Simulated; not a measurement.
GaAs and related structures: several calculations on one system

## 1. Relaxation

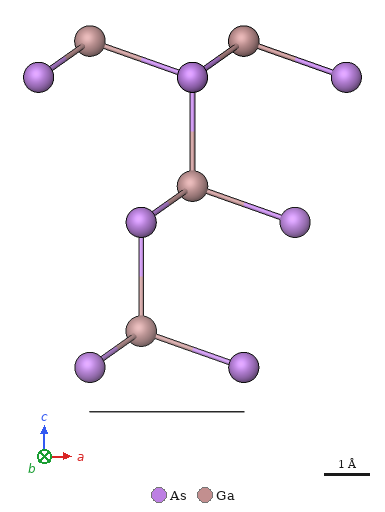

A slab of composition GaAs (cut from the F-43m phase), before the constrained relaxation. A ball-and-stick model of the 1 × 2 repeat of the cell, outlined in the plane, without the vacuum, seen along the b axis.

Case: clean slab, lower half held. The slab is the (1 1 1) face of GaAs. 3 atoms are held fixed.

Theory: DFT PBEsol, scalar-relativistic, plane waves, PAW.

The input:
```yaml
crystal:
  lattice:
    - [4.0010046536, 0.0, 0.0]
    - [-2.0005023268, 3.4649716707, 0.0]
    - [0.0, 0.0, 24.3503148948]
  atoms:
    - { symbol: As, position: [0.0, 0.0, 0.3490714612] }
    - { symbol: Ga, position: [0.3333333333, 0.6666666667, 0.3826111365] }
    - { symbol: As, position: [0.3333333333, 0.6666666667, 0.4832301624] }
    - { symbol: Ga, position: [0.6666666667, 0.3333333333, 0.5167698376] }
    - { symbol: As, position: [0.6666666667, 0.3333333333, 0.6173888635] }
    - { symbol: Ga, position: [0.0, 0.0, 0.6509285388] }
basis:
  ecutwfc: 420
kpoints:
  mp_grid: { grid: [9, 9, 1] }
hamiltonian:
  xc: pbesol
scf:
  occupations: { method: gaussian, width: 0.05 }
output:
  forces: true
  eigenvalues: true
  write_density: true
  write_potential: true
  elf: true
  volumetric_format: npy
relax:
  adjacent_minimum: "off"
  f_tol: 0.03
  max_steps: 70
  constraints: [{ sites: [0, 1, 2] }]
efield:
  axis: 3
  dipole_correction: true
  ramp_width: 0.04
```

Run as
```bash
dft run input.yaml --threads 2 --pin off --max-ram 5120MiB --backend cpu --events-out ev --progress --plain --runs-dir out
```

> Where does the constrained relaxation end?

As5 moves most: 0.070 Å along the normal (+c). By element the largest moves are As 0.070 Å, Ga 0.053 Å. The cell doesn't change. Near-neighbour distances that change, for instance: Ga4–As5 2.450 → 2.573 Å, As5–Ga6 2.450 → 2.417 Å, As3–Ga4 2.450 → 2.433 Å. Among the angles between lasting bonds that change: Ga4–As5–Ga6 109.5° → 107.1°, Ga6–As5–Ga6 109.5° → 111.7°, As5–Ga6–As5 109.5° → 111.7°. After 3 geometry steps the energy has fallen by 47.3 meV per cell of the calculation. Largest force component left free by the constraints: 0.81 eV/Å at the start, 0.0052 eV/Å at the end. Cost: 25 s on 2 threads of Intel(R) Xeon(R) 6975P-C (Granite Rapids), on a shared host, peak memory 0.7 GiB.

After the run, drawn alike:

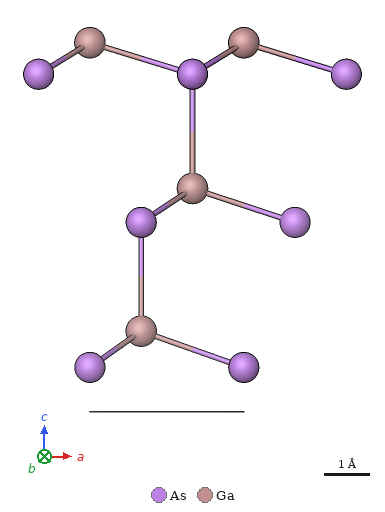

## 2. Relaxation

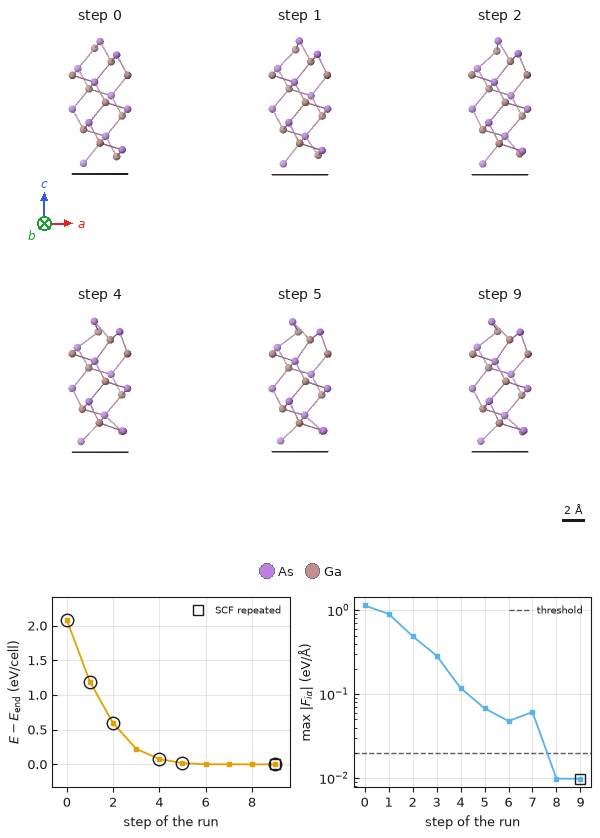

Frames of a relaxation of a slab of composition Ga9As10 (cut from the F-43m phase), marked on the history of the run. A ball-and-stick model of the cell of the calculation, outlined in the plane, without the vacuum (origin shifted), seen along the b axis.

Case: (2 1 0) slab, atoms relaxed. The slab is the (2 1 0) face of GaAs.

Computed with DFT PBEsol, scalar-relativistic, plane waves, PAW. (plane-wave cutoff 420 eV; k-point mesh 7 × 6 × 1; occupations gaussian; smearing width 0.05 eV; no spin polarisation; dipole correction; atoms relaxed in a fixed cell; force threshold 0.02 eV/Å; at most 60 steps)

Question: Describe the path.

Answer: After 8 accepted moves (9 points after the start) the energy has fallen by 2.084 eV per cell of the calculation. The largest force component goes from 1.1 to 0.0098 eV/Å. 1 step only repeated the SCF at the same geometry. The largest moves relative to the structure's centre, 0.87 Å, are those of As atoms. Largest moves by element: As 0.87 Å, Ga 0.67 Å. The cell stays as it was. Near-neighbour distances that change, for instance: As–As 4.001 → 2.786 Å, As–Ga 2.450 → 2.706 Å, As–Ga 2.450 → 2.551 Å, As–Ga 2.450 → 2.524 Å. Among the angles between lasting bonds that change: As–Ga–As 109.5° → 139.2°, Ga–As–Ga 109.5° → 84.0°, Ga–As–Ga 109.5° → 88.2°. Cost: 11 min on 4 threads of Intel(R) Xeon(R) 6975P-C (Granite Rapids), on a shared host, peak memory 4.4 GiB. From step 0 to 1: Ga atoms move most (0.19 Å), energy −0.891 eV per cell of the calculation. From step 1 to 2: Ga atoms move most (0.19 Å), energy −0.598 eV per cell of the calculation. From step 2 to 4: As atoms move most (0.39 Å), energy −0.519 eV per cell of the calculation. From step 4 to 5: As atoms move most (0.19 Å), energy −58.7 meV per cell of the calculation. From step 5 to 9: As atoms move most (0.14 Å), energy −17.5 meV per cell of the calculation.

```tsv
step	E − E(0), meV/atom	largest force component, eV/Å	note
0	0.00	1.1410	
1	-46.88	0.9050	
2	-78.37	0.4914	
3	-97.93	0.2884	
4	-105.69	0.1185	
5	-108.78	0.0679	
6	-109.59	0.0478	
7	-109.61	0.0612	
8	-109.70	0.0099	
9	-109.70	0.0098	same geometry, SCF repeated
```

## 3. A change

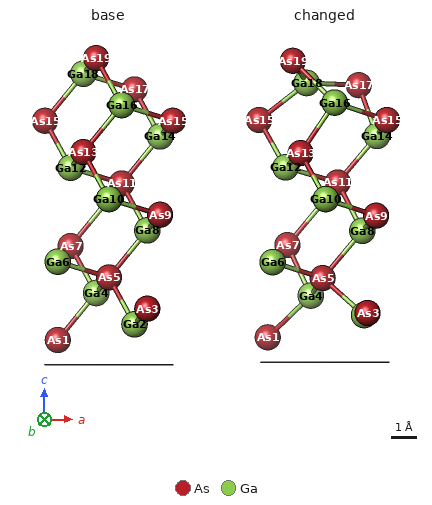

Left: a (2 1 0) slab of GaAs as cut from the relaxed bulk. Right: the same structure after one change, at the same scale. Style: ball-and-stick. Shown: the cell of the calculation, outlined in the plane, without the vacuum, along the b axis.

The calculation used DFT PBEsol, scalar-relativistic, plane waves, PAW. Set-up: plane-wave cutoff 420 eV; occupations gaussian; no spin polarisation. The k-mesh is chosen for each cell (12×12×12, 7×6×1). Smearing widths differ between the runs.

The atoms of the slab are relaxed at the bulk's in-plane cell.

### And its effect?

The slab isn't stoichiometric; relaxing it gains 0.467 J/m². The top spacing, between the As and Ga planes, goes from 0.63 to 0.90 Å (+41.8 %), the bottom one (As to Ga) from 0.63 to 0.90 Å (+42.2 %). The lattice vectors keep their values. The largest moves relative to the structure's centre, 0.87 Å, are those of As1 and As19. As19 goes at 83° to the normal (−c side). By element the largest moves are As 0.87 Å, Ga 0.67 Å. Some distances before and after: As–Ga 2.450 → 2.420 to 2.706 Å.
